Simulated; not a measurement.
## A series of single points on C

System: C (P2₁, 4 atoms in the cell).
Method: DFT r2SCAN, scalar-relativistic, plane waves, PAW, no spin polarisation.

The 6 runs differ only in the geometry, by a shift of atoms along one path in a fixed cell. The shift s is measured from run 4: C2 moves along the Cartesian direction (−0.71, −0.71, 0.00), and C1, C3 and C4 with it in fixed proportion. The structure derives from an entry of the Crystallography Open Database.

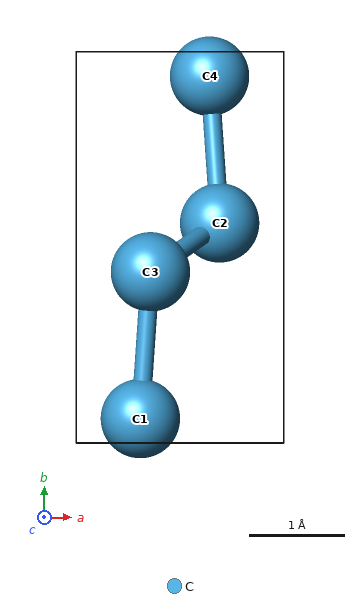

Figure 1. The structure of run 4 (ball-and-stick view of the cell of the calculation, set on other vectors, along the c axis; atoms are numbered from 1 in the order of the input). An atom can appear more than once, as a periodic image.

**Input of run 4**
```yaml
crystal:
  lattice:
    - [2.5220988435, 0.0, 0.0]
    - [-1.2610494217, 2.1842016693, 0.0]
    - [0.0, 0.0, 4.1186]
  atoms:
    - { symbol: C, position: [0.3665008004, 0.6909469377, 0.0625] }
    - { symbol: C, position: [0.6334991996, 0.3090530623, 0.5625] }
    - { symbol: C, position: [0.3001658662, 0.6423863956, 0.4375] }
    - { symbol: C, position: [0.6998341338, 0.3576136044, 0.9375] }
basis:
  ecutwfc: 500
kpoints:
  mp_grid: { grid: [12, 12, 6] }
hamiltonian:
  xc: r2scan
scf:
  occupations: { method: gaussian, width: 0.05 }
output:
  forces: true
  stress: true
  eigenvalues: true
```

Command:
```bash
dft run input.yaml --threads 2 --pin off --max-ram 5120MiB --backend cpu --events-out ev --progress --plain --runs-dir out
```

Lattice vectors (Å) and fractional positions of run 4:
```
   2.522099    0.000000    0.000000
  -1.261049    2.184202    0.000000
   0.000000    0.000000    4.118600
C   0.366501  0.690947  0.062500
C   0.633499  0.309053  0.562500
C   0.300166  0.642386  0.437500
C   0.699834  0.357614  0.937500
```

Run 3 differs from it as follows:
```diff
-    - { symbol: C, position: [0.3665008004, 0.6909469377, 0.0625] }
-    - { symbol: C, position: [0.6334991996, 0.3090530623, 0.5625] }
-    - { symbol: C, position: [0.3001658662, 0.6423863956, 0.4375] }
-    - { symbol: C, position: [0.6998341338, 0.3576136044, 0.9375] }
+    - { symbol: C, position: [0.3554449781, 0.682853514, 0.0625] }
+    - { symbol: C, position: [0.6445550219, 0.317146486, 0.5625] }
+    - { symbol: C, position: [0.3112216886, 0.6504798193, 0.4375] }
+    - { symbol: C, position: [0.6887783114, 0.3495201807, 0.9375] }
```

**Results, with one run withheld**

| run | shift s of C2 (Å) | free energy per atom, from the lowest run given (meV) | pressure (GPa) | gap on the mesh (eV) | force along the path (eV/Å) |
| --- | --- | --- | --- | --- | --- |
| 1 | −0.2750 | 225.71 | −2.02 | 2.62 | 10.591 |
| 2 | −0.1750 | 28.32 | −1.46 | 3.55 | 5.196 |
| 3 | −0.0250 | ? | ? | ? | ? |
| 4 | 0.0000 | 0.00 | −1.26 | 3.60 | −3.870 |
| 5 | 0.0500 | 64.99 | −1.66 | 3.49 | −6.540 |
| 6 | 0.1000 | 163.68 | −1.97 | 2.96 | −9.252 |

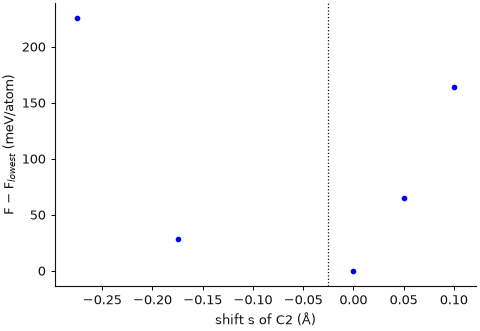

Figure 2. Free energy per atom of the runs given; the dotted line marks run 3.

Estimate the energy of run 3 from the others.

A cubic polynomial in the coordinate, fitted to the 5 runs given, misses them by at most 0.33 meV per atom. With x = s + 0.0600, it reads F = −35.727 + 197.96 x + 6559.7 x² − 76.3 x³ (meV per atom). At run 3 it gives −20.77 meV per atom, and the run itself gives −20.10. The slope of the fit gives a force −dF/ds of −2.627 eV/Å along the path (summed over the atoms that move), and the printed forces give −2.566 eV/Å. The fit has its minimum at s = −0.0751 Å. The fit misses that run by 0.67 meV per atom. The gap on the mesh lies between 2.62 eV (run 1) and 3.63 eV (run 3); run 3 has 3.63 eV. These are gaps of this functional on this mesh, which can miss the band edges; they aren't the measured gap.

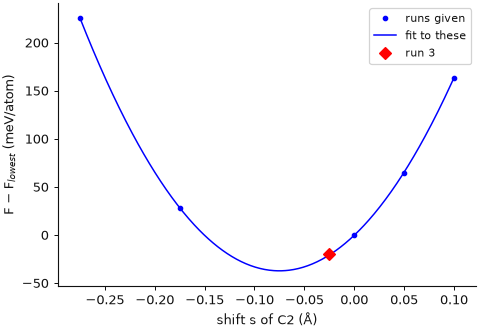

Figure 3. The fit and the withheld run.

**Output, shortened to warnings, some set-up lines, iterations and results (run 3)**
```
Basis set: ecut = 500 eV, 573 PW (Γ), exchange–correlation on 80×80×128 points (64 copies of the dense FFT grid, shifted against one another)
Symmetry: 2 space group operations
k-points: 296 of 864 (time reversal used)
Initial density: superposition of atomic densities (neutral atoms: chi_scale 0, normalization atom), corrected by the library's trained network
[...]
SCF iter   1: F=—  HF=-1005.911356 eV  |F-HF|=—  |Δ(HF+E_count)|=         —  Δρ=9.79e-3  dr2=7.21e-3  dr2_τ=7.56e-1  ethr=1.77e-3  ⟨swp⟩=6.1  Hψ=21319  notcnv=0
SCF iter   2: F=—  HF=-1006.023920 eV  |F-HF|=—  |Δ(HF+E_count)|=   1.13e-1  Δρ=5.84e-3  dr2=2.34e-3  dr2_τ=1.34e-4  ethr=4.50e-5  ⟨swp⟩=2.0  Hψ=9473  notcnv=0
SCF iter   3: F=—  HF=-1006.023938 eV  |F-HF|=—  |Δ(HF+E_count)|=   1.85e-5  Δρ=1.06e-3  dr2=8.09e-5  dr2_τ=1.79e-5  ethr=1.46e-5  ⟨swp⟩=2.0  Hψ=5899  notcnv=0
SCF iter   4: F=—  HF=-1006.023965 eV  |F-HF|=—  |Δ(HF+E_count)|=   2.66e-5  Δρ=1.46e-4  dr2=1.32e-6  dr2_τ=1.39e-7  ethr=5.06e-7  ⟨swp⟩=2.0  Hψ=5879  notcnv=0
SCF iter   5: F=-1006.023966 eV  HF=-1006.023966 eV  |F-HF|=4.66e-8  |Δ(HF+E_count)|=   1.59e-6  Δρ=2.90e-5  dr2=5.64e-8  dr2_τ=8.37e-9  ethr=8.26e-9  ⟨swp⟩=2.2  Hψ=5972  …
SCF iter   6: F=-1006.023966 eV  HF=-1006.023966 eV  |F-HF|=5.43e-10  |Δ(HF+E_count)|=   5.20e-8  Δρ=3.00e-6  dr2=1.24e-9  dr2_τ=1.81e-10  ethr=3.52e-10  ⟨swp⟩=2.8  Hψ=13541  …
SCF 1 converged in 6 iterations: F = -1006.023966 eV  dr2 = 1.24e-9
SCF converged after 6 iterations
Free energy (F): -1006.023966 eV
Harris-Foulkes:  -1006.023966 eV  (|F-HF|=5.43e-10)
Internal energy: -1006.023966 eV  (E = F + TS)
E sigma→0 (E₀):  -1006.023966 eV
Fermi energy:    15.388860 eV
--- Per-component energies (eV) ---
  E_band       = 60.752684
  E_kinetic    = 368.315319
  E_local      = -243.802036  (includes V_loc(G=0)·N_el)
  E_nonlocal   = 105.123485
  E_hartree    = 54.161334
  E_xc         = -191.742567
  E_vxc        = -264.960438  (∫ρ·V_xc dr)
  E_paw        = -402.843870  (= ΣΔE_a)
  E_vpaw       = -26.227929  (= ΣTr[D̂ρ^β])
  E_aug_tail   = 0.000017  (compensation charges beyond the density's cutoff)
  E_vtau       = 13.981655  (kinetic-family band-sum trace: ∫τ·v_τ [+ j·A + Jᵃ·Aᵃ] dr)
  E_ewald      = -695.136554
  E_core_change = -0.099095  (= ΣΔE_core)
  E_smearing   = -0.000000  (= −TS)
  E_closure    = -0.000000  (closes the sum)
  Σ components = -1006.023966   (vs F -1006.023966, Δ=0.00e0)
--- Forces (eV/Å), atoms counted from 1 ---
  atom   1  C     -0.43935828    -0.45357901     0.06631476
  atom   2  C      0.43935828     0.45357901     0.06631476
  atom   3  C      0.46780030     0.45358046    -0.06631532
  atom   4  C     -0.46780030    -0.45358046    -0.06631532
  max |Σ_I F_I| component: 1.12e-6 eV/Å
--- Stress (GPa, compression-positive) ---
       -9.904236      -0.475316       0.000000
       -0.475316      -9.902258       0.000000
        0.000000       0.000000      16.493880
  P = ⅓ Tr σ = -1.1042 GPa (-11.042 kbar)
```

Timing: 6 timed runs behind this (r2SCAN single point; inputs of 4 atoms) needed 6.3 to 6.5 s of wall time each (median 6.4 s), on 2 threads of Arm Neoverse V2. The hosts were shared with other jobs. The program was a development build.
